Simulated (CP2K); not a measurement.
# CdTe: 6 runs along one coordinate

System: CdTe (2 atoms in the cell).
Method: Kohn-Sham DFT of a periodic cell, LDA, GTH-PADE with UZH-TZVP basis, no spin polarisation (CP2K 2026.2).

The 6 runs differ only in the geometry, by an even scaling of the cell at fixed fractional positions. The structure derives from an entry of the Crystallography Open Database.

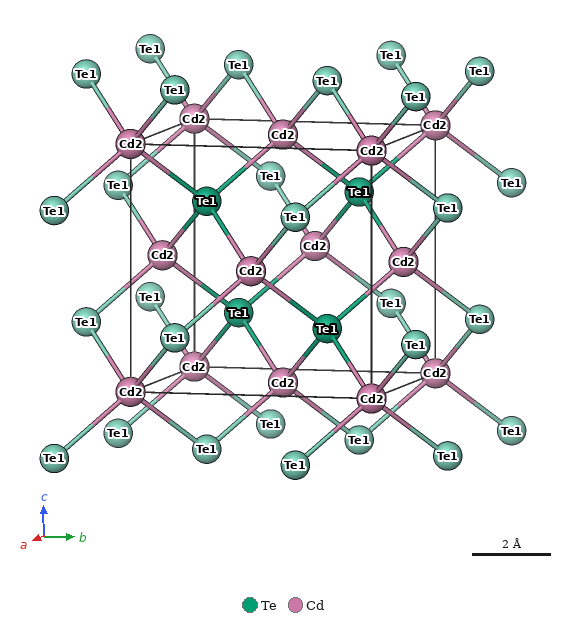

Figure 1. The structure of run 4 (ball-and-stick view of the cell 4 times as large as that of the calculation, set on its symmetry axes, seen slightly off an axis; neighbours outside the cell are drawn fainter; atoms are numbered from 1 in the order of the input).

## Input of run 4
```
&GLOBAL
  PROJECT cdte_eos
  RUN_TYPE ENERGY_FORCE
  PRINT_LEVEL LOW
&END GLOBAL
&FORCE_EVAL
  METHOD QS
  STRESS_TENSOR ANALYTICAL
  &DFT
    BASIS_SET_FILE_NAME BASIS_MOLOPT_UZH
    POTENTIAL_FILE_NAME GTH_POTENTIALS
    WFN_RESTART_FILE_NAME previous-RESTART.kp
    &MGRID
      CUTOFF 450
      REL_CUTOFF 60
      NGRIDS 4
    &END MGRID
    &QS
      METHOD GPW
      EPS_DEFAULT 1.0E-9
    &END QS
    &KPOINTS
      SCHEME MONKHORST-PACK 7 7 7
      GAMMA_CENTERED T
      SYMMETRY T
      SYMMETRY_BACKEND SPGLIB
    &END KPOINTS
    &SCF
      SCF_GUESS RESTART
      EPS_SCF 1.0E-6
      MAX_SCF 100
      ADDED_MOS 10
      CHOLESKY OFF
      EPS_EIGVAL 1.0E-7
      &DIAGONALIZATION ON
        ALGORITHM STANDARD
      &END DIAGONALIZATION
      &MIXING ON
        METHOD BROYDEN_MIXING
        ALPHA 0.4
        BETA 1.5
        NBUFFER 8
      &END MIXING
      &SMEAR ON
        METHOD FERMI_DIRAC
        ELECTRONIC_TEMPERATURE [K] 580.226
      &END SMEAR
    &END SCF
    &XC
      &XC_FUNCTIONAL
        &LDA_X
        &END LDA_X
        &LDA_C_PW
        &END LDA_C_PW
      &END XC_FUNCTIONAL
    &END XC
    &PRINT
      &KPOINTS ON
      &END KPOINTS
      &MULLIKEN ON
      &END MULLIKEN
      &MO ON
        ENERGIES T
        OCCUPATION_NUMBERS T
        &EACH
          QS_SCF 0
        &END EACH
        ADD_LAST NUMERIC
      &END MO
    &END PRINT
  &END DFT
  &SUBSYS
    &CELL
      A 4.5625722592 0.0000000000 0.0000000000
      B 2.2812861296 3.9513034831 0.0000000000
      C 2.2812861296 1.3171011610 3.7253246499
      PERIODIC XYZ
    &END CELL
    &COORD
      SCALED
      Te  0.7500000000 0.7500000000 0.7500000000
      Cd  0.0000000000 0.0000000000 0.0000000000
    &END COORD
    &KIND Te
      BASIS_SET TZVP-MOLOPT-PBE-GTH-q6
      POTENTIAL GTH-PADE-q6
    &END KIND
    &KIND Cd
      BASIS_SET TZVP-MOLOPT-PBE-GTH-q12
      POTENTIAL GTH-PADE-q12
    &END KIND
    &PRINT
      &ATOMIC_COORDINATES ON
      &END ATOMIC_COORDINATES
      &CELL ON
      &END CELL
    &END PRINT
  &END SUBSYS
  &PRINT
    &FORCES ON
    &END FORCES
    &STRESS_TENSOR ON
    &END STRESS_TENSOR
  &END PRINT
&END FORCE_EVAL
```

Command:
```bash
OMP_NUM_THREADS=2 cp2k.psmp -i cdte_eos.inp -o cdte_eos.out
```

Lattice vectors (Å) and fractional positions of run 4:
```
   4.562572    0.000000    0.000000
   2.281286    3.951303    0.000000
   2.281286    1.317101    3.725325
Te  0.750000  0.750000  0.750000
Cd  0.000000  0.000000  0.000000
```

Run 5 differs from it as follows:
```diff
-      A 4.5625722592 0.0000000000 0.0000000000
-      B 2.2812861296 3.9513034831 0.0000000000
-      C 2.2812861296 1.3171011610 3.7253246499
+      A 4.5922001820 0.0000000000 0.0000000000
+      B 2.2961000910 3.9769620168 0.0000000000
+      C 2.2961000910 1.3256540056 3.7495157475
```

## Results, with one run withheld

| run | volume per atom (Å³) | free energy per atom, from the lowest run given (meV) | pressure (GPa) | gap on the mesh (eV) |
| --- | --- | --- | --- | --- |
| 1 | 30.947 | 27.18 | 4.03 | 0.85 |
| 2 | 31.605 | 13.34 | 2.73 | 0.78 |
| 3 | 32.263 | 4.53 | 1.57 | 0.71 |
| 4 | 33.580 | 0.00 | −0.39 | 0.59 |
| 5 | 34.239 | ? | ? | ? |
| 6 | 34.897 | 9.83 | −1.95 | 0.47 |

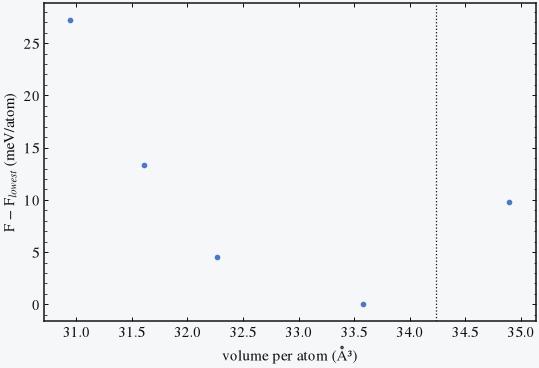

Figure 2. Free energy per atom of the runs given; the dotted line marks run 5.

What should run 5 give?

A cubic polynomial in V^(−2/3) (the Birch–Murnaghan form), fitted to the 5 runs given, misses them by at most 0.01 meV per atom. With x = V^(−2/3) − 0.09798 Å⁻², it reads F = 1.7803 + 3164.9 x + 1.1796e+06 x² + 5.0483e+06 x³ (meV per atom). At run 5 it gives 3.32 meV per atom, and the run itself gives 3.31. The slope of the fit gives a pressure −dF/dV of −1.21 GPa there, and the run prints −1.21 GPa. The fit has its minimum at 33.293 Å³ per atom, where V d²F/dV² gives 46.3 GPa: the bulk modulus at this level, since symmetry fixes the shape and the positions. The gap on the mesh goes, without turning, from 0.85 eV in run 1 to 0.47 eV in run 6; run 5 has 0.53 eV. These are gaps of this functional on this mesh, which can miss the band edges; they aren't the measured gap.

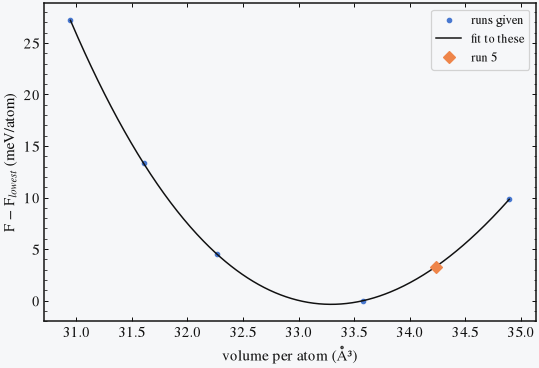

Figure 3. The fit and the withheld run.

## Some lines of the output (run 5)
```
[...]
 CELL| Volume [angstrom^3]:                                            68.477427
 CELL_REF| Volume [angstrom^3]:                                        68.477427
                        Smear method:                                FERMI_DIRAC
  Step     Update method      Time    Convergence         Total energy    Change
  Fermi energy:                                                 0.11150431322366
  Total energy:                                               -54.33096531702252
  Total energy (extrapolated to T->0):                        -54.33096465160067
 MO| E(Fermi):            0.111504 a.u.          3.034187 eV
 MO| Band gap:            0.158106 a.u.          4.302277 eV
 MO| Band gap:            0.161924 a.u.          4.406166 eV
 MO| Band gap:            0.194707 a.u.          5.298237 eV
 MO| Band gap:            0.200224 a.u.          5.448364 eV
```

Run times: 6 timed runs behind this (LDA single point; inputs of 2 atoms) took 14 to 18 s of wall time each (median 16 s), on 2 threads of Arm Neoverse N1. The hosts were shared, so the times are rough.
